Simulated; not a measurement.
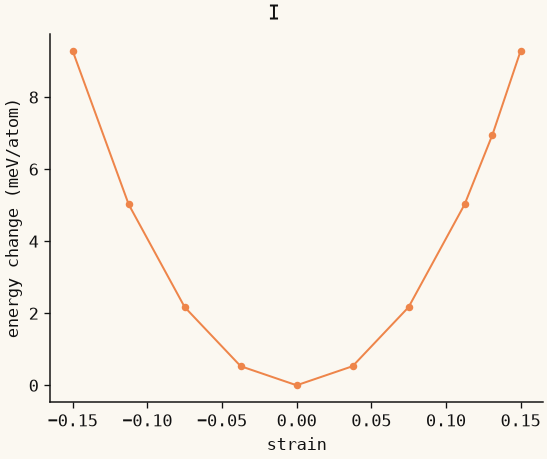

The figure shows the energy change against strain for I, space group Fmmm (No. 69).

Starting cell:
```xyz
1
Lattice="0.0000 2.3656 3.9098 2.1922 0.0000 3.9098 2.1922 2.3656 0.0000" Properties=species:S:1:pos:R:3 pbc="T T T"
I     0.0000    0.0000    0.0000
```

How it was computed, with an electronic-structure code: homogeneous strain of a crystal along one Voigt pattern with engineering shear, fractional coordinates fixed, by plane-wave density functional theory with PAW datasets, free energies less that of the undisturbed cell, pressure positive in compression; scalar-relativistic. Level: LDA, no spin polarisation.

- wave cutoff: 420 eV
- k mesh: 16×16×16
- occupations: Gaussian
- smearing width: 0.15 eV
- k shift: (0, 0, 0) (mesh steps)
- start: as given
- strain pattern: (0, 0, 0, 0, 1, 0) (xx yy zz yz xz xy with engineering shear)

The points at strain −0.1125, −0.0375, 0.075 and 0.15 follow from computed ones by symmetry.

From this curve and the settings, what does the calculation give for the tensile stress summed over the strain pattern and pressure at the same points?

The tensile stress summed over the strain pattern rises from −0.655 GPa at strain −0.1500 to 0.655 GPa at 0.1500, and changes sign near 0.000. The pressure goes from −2.252 GPa at strain −0.1500 to −2.252 GPa at 0.1500, not monotonically, with a low of −2.344 GPa at 0.0000.

```
 strain  tensile stress summed over the strain pattern (GPa)  pressure (GPa)
-0.1500                                               -0.655          -2.252
-0.1125                                               -0.469          -2.295
-0.0750                                               -0.302          -2.323
-0.0375                                               -0.148          -2.339
 0.0000                                                0.000          -2.344
 0.0375                                                0.148          -2.339
 0.0750                                                0.302          -2.323
 0.1125                                                0.469          -2.295
 0.1312                                                0.559          -2.275
 0.1500                                                0.655          -2.252
```

Caveats: no spin polarisation, a magnetic state may lie lower; reference crystal is not relaxed.

Timing: 6 of the runs behind this (LDA single point) took 8.3 to 16 s of wall time each (median 16 s), on one thread (processor not recorded). Launch command: `dft run input.yaml --threads 1 --pin off --max-ram 1228MiB --backend cpu --events-out ev --progress --plain --runs-dir out`. The program was a development build.
